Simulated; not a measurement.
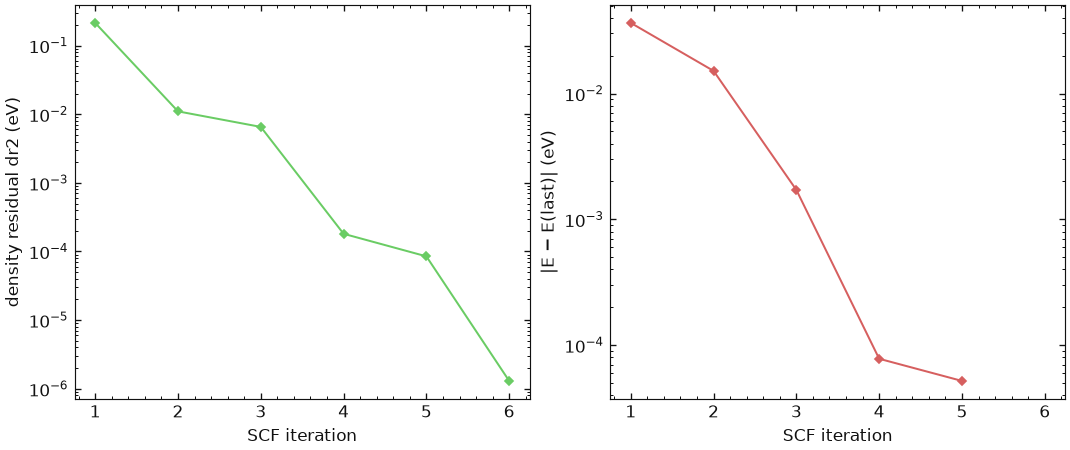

Plot: SCF iterations of a calculation: density residual dr2, distance of the Harris–Foulkes energy from its last value. Cu (Cmcm, 2 atoms in the cell); the program, DFT r2SCAN, scalar-relativistic, plane waves, PAW; cutoff 500 eV, 28×28×26 k-mesh, Gaussian smearing of 0.15 eV. The starting density is a sum of atomic densities corrected by a trained network.

It was still iterating, at step 6, when the time limit ended it. The residual goes from 0.21 at the first step to 1.3 × 10⁻⁶ at the last. The residual starts near 0.2 and ends near 10⁻⁶ eV.

Time and hardware: the r2SCAN single point behind this was stopped at its time limit after 3.1 min of wall time on one thread of AMD EPYC 7R43 (Zen 3). Shared host; development build.
